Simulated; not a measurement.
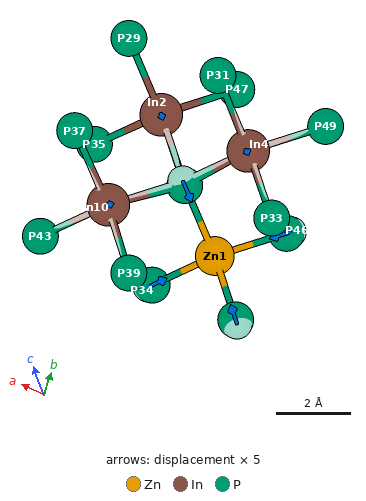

This is a relaxation of a defect cell of composition ZnIn₂₆P₂₇. The starting structure is drawn faded, the final one solid; blue arrows show the displacements, 5 times their true length.

Style: ball-and-stick. Shown: the atoms within 4.2 Å of the atom that moves most (axes of the cell of the calculation), from a free direction.

These are results of DFT, PBE, plane-wave PAW, default files, scalar-relativistic, not measurements. Settings: plane-wave cutoff 420 eV; k-point mesh 2 × 2 × 2; occupations fermi dirac; smearing width 0.01 eV; collinear spin; atoms relaxed in a fixed cell; force threshold 0.03 eV/Å; at most 40 steps.

What did the optimiser do to the structure, and how much energy did it gain?

Answer. Over 2 geometry steps the energy falls by 0.377 eV per cell of the calculation. Largest force component: 0.53 eV/Å at the start, 0.0083 eV/Å at the end. The largest moves, 0.15 Å, are those of P atoms. Largest moves by element: P 0.15 Å, In 0.05 Å. Zn stays in place. The cell stays as it was. Some distances before and after: P–Zn 2.538 → 2.388 Å, In–P 2.538 → 2.555 Å. Among the angles between lasting bonds that change: P–In–P 109.5° → 113.9°, In–P–In 109.5° → 106.2°, Zn–P–In 109.5° → 112.5°. The program noted that the starting moments weren't kept.

Timing: a run of the calculation behind this (54 atoms in its input) took 4 min (wall time) on 4 threads of Arm Neoverse V1, with a peak memory of 8.2 GiB. Command: `dft run input.yaml --threads 4 --pin off --max-ram 10240MiB --backend cpu --events-out ev --progress --plain --runs-dir out`. The host was shared, so the time is rough. The program was a development build.
